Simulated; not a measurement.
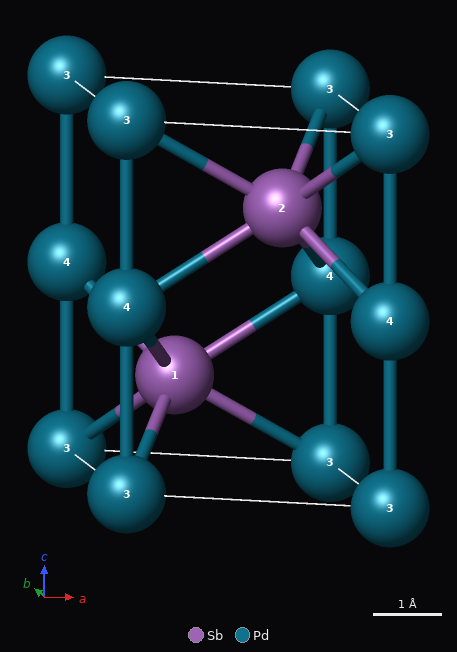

Reference structure: a symmetric starting cell of SbPd. The picture is a ball-and-stick view of the cell of the calculation, seen slightly off an axis.

Theory: DFT PBE, scalar-relativistic, plane waves, PAW. Settings: plane-wave cutoff 420 eV; k-point mesh 12 × 12 × 8; occupations gaussian; smearing width 0.1 eV; no spin polarisation.

Now this is done to it. The cell is strained by +1.4 % along c and −1.6 % across it (volume −1.9 %), the atoms keeping their fractional coordinates. No relaxation follows. The starting cell wasn't computed here and needn't be at equilibrium, so pressure and forces aren't due to the change alone.

What does the calculation give for the changed structure?

Answer. The pressure is 9.3 GPa (not all of it need come from the change, since the unchanged cell can be under pressure at this level too). The principal stresses (compression positive) are 7.3 GPa along c and 10.3 GPa across it. All forces vanish by symmetry. Near-neighbour distances before and after: Pd–Pd 2.791 → 2.829 Å, Pd–Sb 2.733 → 2.710 Å. The space group stays P6_3/mmc (No. 194).

The changed structure in the same view:

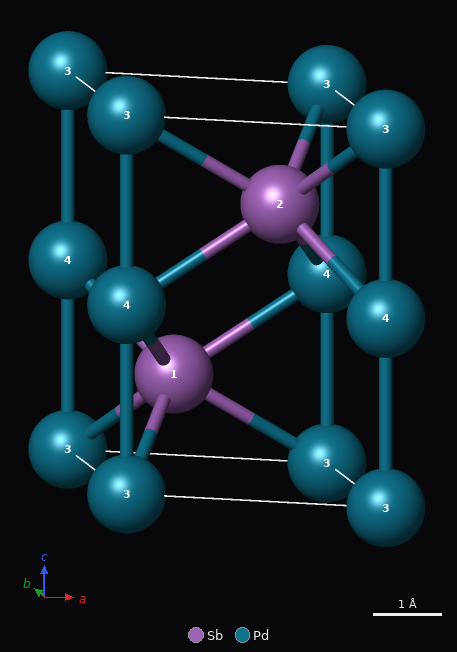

The PBE single point behind this (4 atoms in its input) took 31 s on one thread (processor not recorded). Launch command: `dft run input.yaml --threads 1 --pin off --max-ram 1331MiB --backend cpu --events-out ev --progress --plain --runs-dir out`. The program was a development build.
